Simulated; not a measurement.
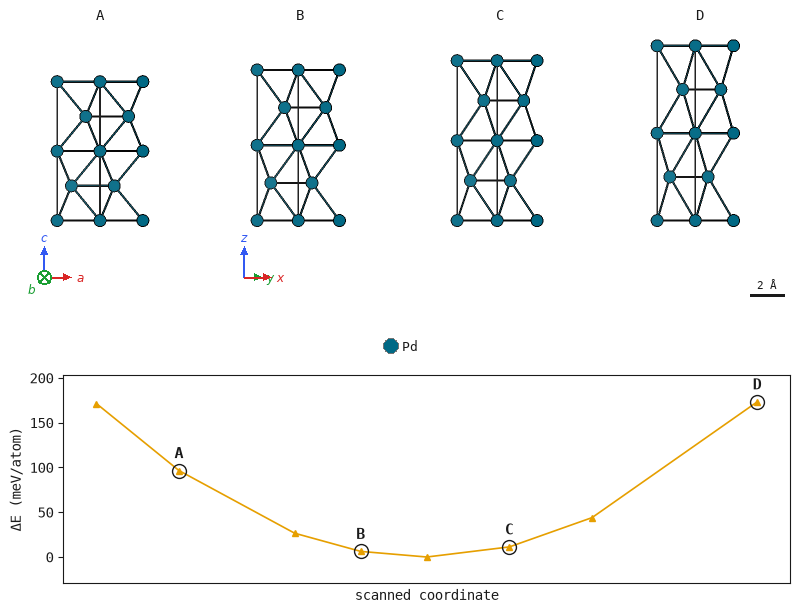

A scan of crystalline Pd (P6_3/mmc) along one coordinate. x, y and z are the Cartesian axes of the input. Style: ball-and-stick. Shown: the cell of the calculation, repeated 2 × 2 × 1 with one cell outlined, along the b axis.

The calculation used an electronic-structure code, DFT PBE, scalar-relativistic, plane waves, PAW. Set-up: plane-wave cutoff 420 eV; k-point mesh 24 × 24 × 6; occupations gaussian; smearing width 0.15 eV; no spin polarisation. Energies (free energies at the smearing named) are counted from the relaxed crystal.

> What is being scanned?

The ratio of the cell's length along z to its lengths across, counted as 1 for the reference, is changed at fixed volume (a c/a path), with the atoms kept at their fractional coordinates. In the frames the relative ratio is 0.85 (A), 0.96 (B), 1.05 (C), 1.20 (D). Of the computed points the lowest is at the relative ratio 1.00, 0.0 meV/atom. The end points stand at 171.4 meV/atom (0.80) and 173.3 meV/atom (1.20). The distortion keeps the space group P6_3/mmc. At the relative ratio 0.80 the cell of the drawing goes a 2.780 → 2.994 Å, b 2.780 → 2.994 Å, c 9.179 → 7.910 Å.

Cost: 8 of the runs behind this (PBE single point; inputs of 4 atoms) needed 20 to 32 s of wall time each (median 22 s), on one thread of Arm Neoverse V2. Launch command: `dft run input.yaml --threads 1 --pin off --max-ram 2560MiB --backend cpu --events-out ev --progress --plain --runs-dir out`. The hosts were shared with other jobs. The program was a development build.
